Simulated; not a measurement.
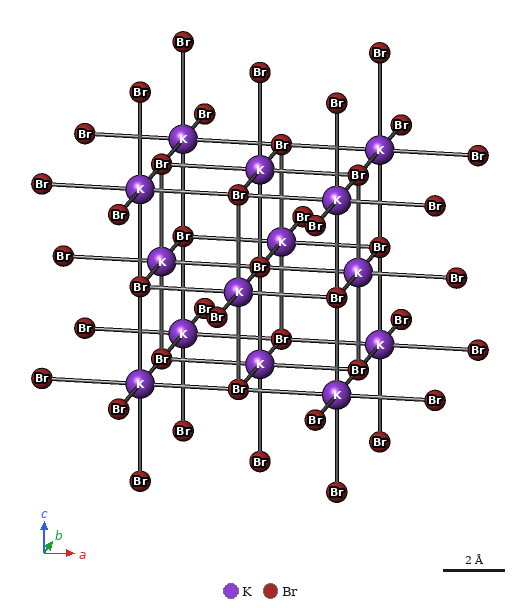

This is solid KBr (built on the measured structure type) at its r2SCAN-relaxed geometry. A ball-and-stick model of the conventional cell (4 times the calculation's cell), seen slightly off an axis. Lengths and directions refer to the drawn axes.

These are results of an electronic-structure code, DFT, PBE, plane waves, PAW, not measurements. Settings: plane-wave cutoff 420 eV; k-point mesh 6 × 6 × 6; occupations fermi dirac; smearing width 0.02 eV; no spin polarisation.

Change: All lengths are scaled by −4.6 % (volume −13.1 %). The atoms were relaxed with r2SCAN under that strain, and this is a single point on that geometry.

The input:
```yaml
crystal:
  lattice:
    - [0.0, 3.1518474962, 3.1518474962]
    - [3.1518474962, 0.0, 3.1518474962]
    - [3.1518474962, 3.1518474962, 0.0]
  atoms:
    - { symbol: K, position: [0.0, 0.0, 0.0] }
    - { symbol: Br, position: [0.5, 0.5, 0.5] }
kpoints:
  mp_grid: { grid: [6, 6, 6] }
  band_path:
    path:
      - [0.0, 0.0, 0.0]
      - [0.5, 0.0, 0.5]
      - [0.625, 0.25, 0.625]
      - [0.375, 0.375, 0.75]
      - [0.5, 0.5, 0.5]
      - [0.5, 0.25, 0.75]
    npoints: 1
hamiltonian:
  xc: pbe
scf:
  occupations: { method: fermi_dirac, width: 0.02 }
  n_extra_bands: 4
output:
  forces: true
  stress: true
  eigenvalues: true
  write_density: true
  write_potential: true
  elf: true
  volumetric_format: npy
```

Command:
```bash
dft run input.yaml --threads 4 --pin off --max-ram 4608MiB --backend cpu --events-out ev --progress --plain --runs-dir out
```

Q: Predict the response.

A: Among the bonded contacts that change: Br–K 3.302 → 3.152 Å. The space group stays Fm-3m (No. 225). Energy change: +61.5 meV per atom. Pressure: 0.7 GPa before, 3.9 GPa after. All forces vanish by symmetry.

Drawn alike, the variant:

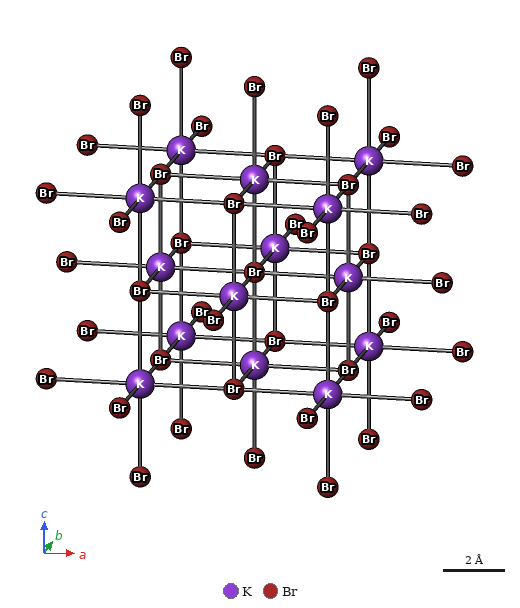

Of two timed runs behind this (PBE single point; inputs of 2 atoms), the shorter took 1.1 s of wall time and the longer 1.2 s, on 4 threads of AMD EPYC (Zen 3). The hosts were shared with other jobs. The program was a development build.
